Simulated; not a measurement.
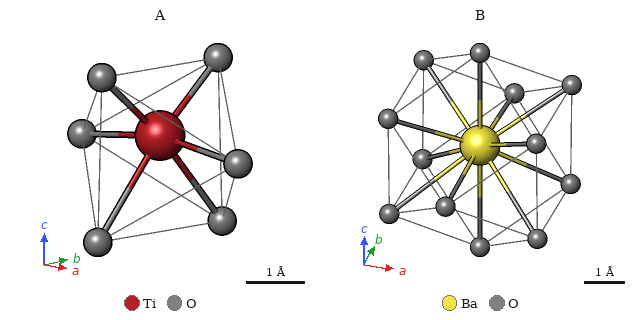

Coordination polyhedra in BaTiO3 (Amm2). The shape measure S (0 to 100) is the computed least-squares distance from an ideal polyhedron; S = 0 means ideal. Source: the geometry relaxed with DFT PBE, scalar-relativistic, plane waves, PAW.

Name each polyhedron.

A. TiO6: a slightly distorted octahedron (coordination number 6, S = 0.27; next best trigonal prism, S = 16.6); mean bond 2.04 Å.
B. BaO12: an essentially ideal cuboctahedron (coordination number 12, S = 0.07; next best icosahedron, S = 5.3); mean bond 2.88 Å.

A run of the PBE cell relaxation behind this (5 atoms in its input) needed 48 s (wall time) on 2 threads of AMD EPYC 9R45 (Zen 5), with a peak memory of 0.58 GiB. The host was shared, and the program was a development build.
